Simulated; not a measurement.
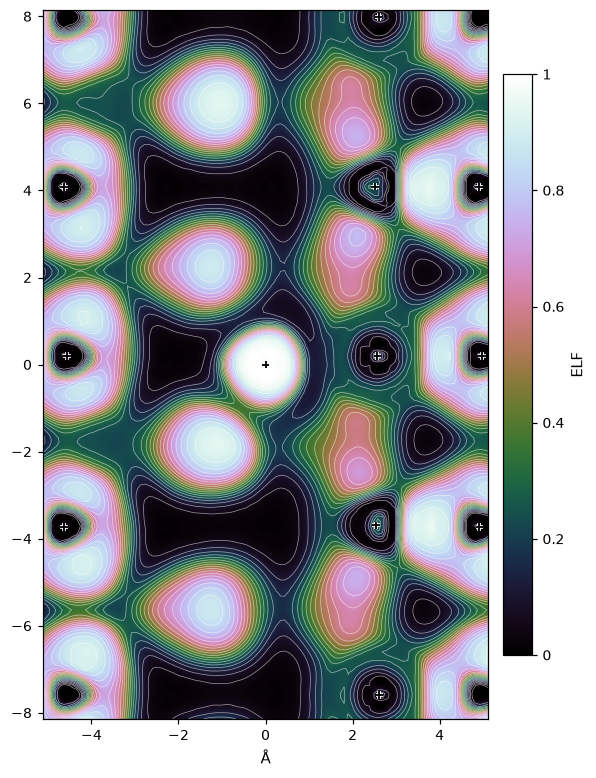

The electron localisation function on a plane through atoms (crosses mark nuclei in the plane).

All numbers below come from an electronic-structure code, DFT PBE, scalar-relativistic, plane waves, PAW.

Candidates:
A. Al8Ga8P16H (cell charge −1, with a compensating background) (cell with a defect), a = 9.54 Å, b = 9.54 Å, c = 9.54 Å, α = 109.43°, β = 109.43°, γ = 109.55°. 
B. BN, a = 2.51 Å, b = 2.51 Å, c = 8.34 Å, α = 90.00°, β = 90.00°, γ = 120.00°. Space group P6₃/mmc; a structure from a database of computed crystals, not necessarily the ambient phase.

### Which candidate gave the map?

Candidate A: Al8Ga8P16H on the (101) plane of the calculation cell, which holds Al, Ga, P and H. Al–P (2.37 Å): the ELF peaks at about 0.95 between the atoms; a covalent bond. Ga–P (2.41 Å): the ELF peaks at about 0.90 in the valence shell of P, 0.8 Å from its nucleus, and is about 0.75 at the midpoint.

Wall time of the runs: PBE cell relaxation (4 atoms), 1.4 s on 4 threads of Arm Neoverse V1; PBE relaxation (33 atoms), 1.8 min on 4 threads of Arm Neoverse V2. This isn't a like-for-like benchmark. The hosts were shared with other jobs. The program was a development build.
